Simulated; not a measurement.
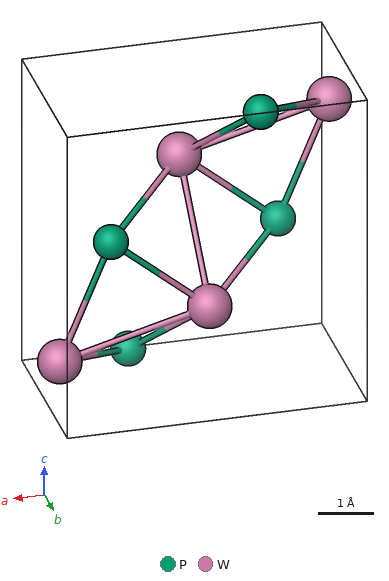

Lattice vibrations of crystalline PW, at the zone centre. A ball-and-stick model of the cell of the calculation, seen from a free direction.

Computed with DFT LDA, scalar-relativistic, plane waves, PAW.

The input:
```yaml
crystal:
  lattice:
    - [5.6698829772, 0.0, 0.0]
    - [0.0, 3.2061926341, 0.0]
    - [0.0, 0.0, 6.1961244072]
  atoms:
    - { symbol: P, position: [0.8167926185, 0.75, 0.5648615647] }
    - { symbol: P, position: [0.1832073815, 0.25, 0.4351384353] }
    - { symbol: P, position: [0.6832073815, 0.25, 0.0648615647] }
    - { symbol: P, position: [0.3167926185, 0.75, 0.9351384353] }
    - { symbol: W, position: [-0.0127469516, 0.75, 0.1888639697] }
    - { symbol: W, position: [0.0127469516, 0.25, 0.8111360303] }
    - { symbol: W, position: [0.5127469516, 0.25, 0.6888639697] }
    - { symbol: W, position: [0.4872530484, 0.75, 0.3111360303] }
basis:
  ecutwfc: 420
kpoints:
  mp_grid: { grid: [6, 12, 6] }
hamiltonian:
  xc: lda
scf:
  occupations: { method: fermi_dirac, width: 0.15 }
output:
  eigenvalues: true
phonons:
  method: dfpt
  eigenvectors: true
```

Launched with:
```bash
dft run input.yaml --threads 2 --pin off --max-ram 6144MiB --backend cpu --events-out ev --progress --plain --runs-dir out
```

The frequencies depend somewhat on the k-mesh and the smearing.

List the optical modes.

The calculation's cell holds 8 atoms, so there are 21 optical modes, in 21 levels. The optical modes span 3B₃u + 2B₁g + 4A_g + 2A_u + 3B₁u + 4B₂g + 2B₃g + B₂u. No level is unstable.

```json
{"level": "1", "symmetry": "B₃u", "frequency (cm⁻¹)": "127", "activity": "infrared-active"}
{"level": "2", "symmetry": "B₁g", "frequency (cm⁻¹)": "129", "activity": "Raman-active"}
{"level": "3", "symmetry": "A_g", "frequency (cm⁻¹)": "141", "activity": "Raman-active"}
{"level": "4", "symmetry": "A_u", "frequency (cm⁻¹)": "152", "activity": "silent"}
{"level": "5", "symmetry": "B₁u", "frequency (cm⁻¹)": "157", "activity": "infrared-active"}
{"level": "6", "symmetry": "B₂g", "frequency (cm⁻¹)": "158", "activity": "Raman-active"}
{"level": "7", "symmetry": "B₃g", "frequency (cm⁻¹)": "174", "activity": "Raman-active"}
{"level": "8", "symmetry": "A_g", "frequency (cm⁻¹)": "183", "activity": "Raman-active"}
{"level": "9", "symmetry": "B₂g", "frequency (cm⁻¹)": "193", "activity": "Raman-active"}
{"level": "10", "symmetry": "B₁u", "frequency (cm⁻¹)": "301", "activity": "infrared-active"}
{"level": "11", "symmetry": "A_g", "frequency (cm⁻¹)": "319", "activity": "Raman-active"}
{"level": "12", "symmetry": "B₂u", "frequency (cm⁻¹)": "325", "activity": "infrared-active"}
{"level": "13", "symmetry": "B₃g", "frequency (cm⁻¹)": "330", "activity": "Raman-active"}
{"level": "14", "symmetry": "B₃u", "frequency (cm⁻¹)": "331", "activity": "infrared-active"}
{"level": "15", "symmetry": "A_u", "frequency (cm⁻¹)": "335", "activity": "silent"}
{"level": "16", "symmetry": "B₁g", "frequency (cm⁻¹)": "355", "activity": "Raman-active"}
{"level": "17", "symmetry": "B₂g", "frequency (cm⁻¹)": "373", "activity": "Raman-active"}
{"level": "18", "symmetry": "A_g", "frequency (cm⁻¹)": "383", "activity": "Raman-active"}
{"level": "19", "symmetry": "B₁u", "frequency (cm⁻¹)": "413", "activity": "infrared-active"}
{"level": "20", "symmetry": "B₂g", "frequency (cm⁻¹)": "419", "activity": "Raman-active"}
{"level": "21", "symmetry": "B₃u", "frequency (cm⁻¹)": "427", "activity": "infrared-active"}
```

The crystal is a metal, so free carriers screen the infrared response.

The displacement patterns, 6 of the levels:

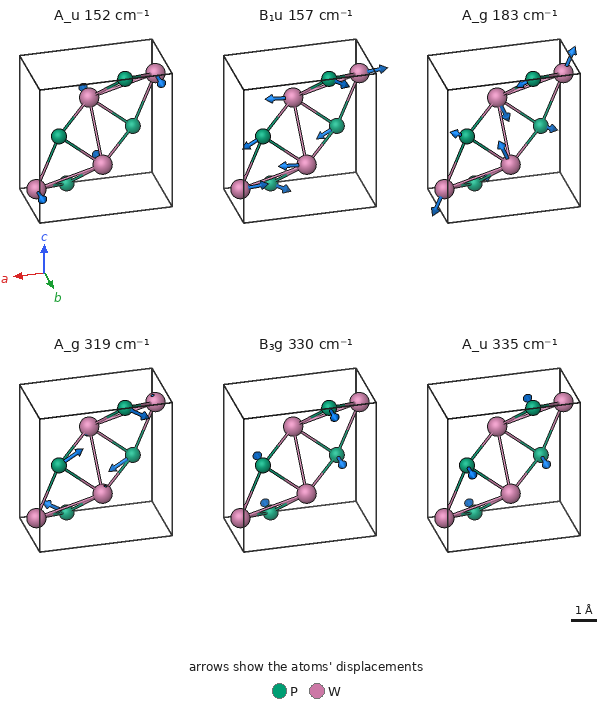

Timing: the LDA phonon run behind this took 8.9 min (wall time) on 2 threads of Intel Xeon at 2.5 GHz (Skylake/Cascade Lake), with a peak memory of 2.4 GiB. The host was shared with other jobs. The program was a development build.
